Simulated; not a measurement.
Consider NbTe2.

```
Nb Te
1.0
    14.38340    0.00000    0.10078
     0.00000    3.60442    0.00000
    -3.13158    0.00000    8.66819
Nb Te
6 12
Direct
  0.36296 0.00000 0.71174
  0.86296 0.50000 0.71174
  0.13704 0.50000 0.28826
  0.63704 0.00000 0.28826
  0.00000 0.00000 0.00000
  0.50000 0.50000 0.00000
  0.20141 0.50000 0.62058
  0.70141 0.00000 0.62058
  0.29859 0.00000 0.37942
  0.79859 0.50000 0.37942
  0.49934 0.50000 0.31119
  0.99934 0.00000 0.31119
  0.00066 0.00000 0.68881
  0.50066 0.50000 0.68881
  0.34782 0.00000 0.99308
  0.84782 0.50000 0.99308
  0.15218 0.50000 0.00692
  0.65218 0.00000 0.00692
```

Space group C2/m.

Method: DFT PBE+D3(BJ), spin-orbit coupling, plane waves, PAW.

### What will maps of the valence pseudo-density and electron localisation function show?

Nb–Te (2.67 Å): the density is about 0.47 e/Å³ at the midpoint; the ELF is about 0.50 at the midpoint.
Nb–Te (2.89 Å): the density is about 0.35 e/Å³ at the midpoint; the ELF peaks at about 0.70 between the atoms.

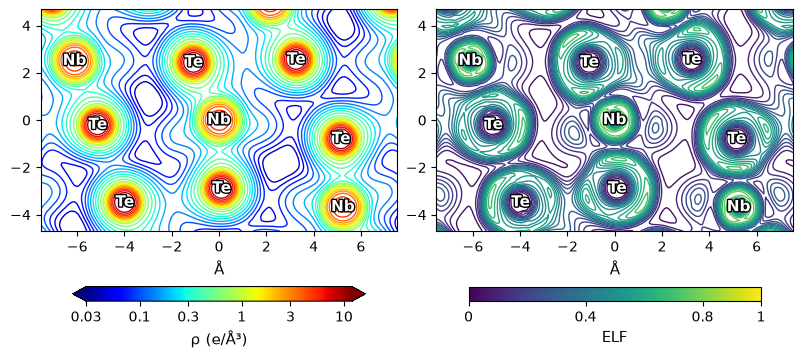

Computed valence pseudo-density and electron localisation function on the (010) plane of the conventional cell, in this order. 

Core electrons are frozen (PAW), and the valence fields are smoothed inside the atomic spheres.

Cost: the PBE+D3(BJ) single point with spin-orbit coupling behind this (9 atoms in its input) took 3.5 min on 8 threads of Intel Xeon 6975P-C (Granite Rapids), with a peak memory of 8.5 GiB. Command: `dft run input.yaml --threads 8 --pin off --max-ram 22528MiB --backend cpu --events-out ev --progress --plain --runs-dir out`. The host was shared, so the time is rough. The program was a development build.
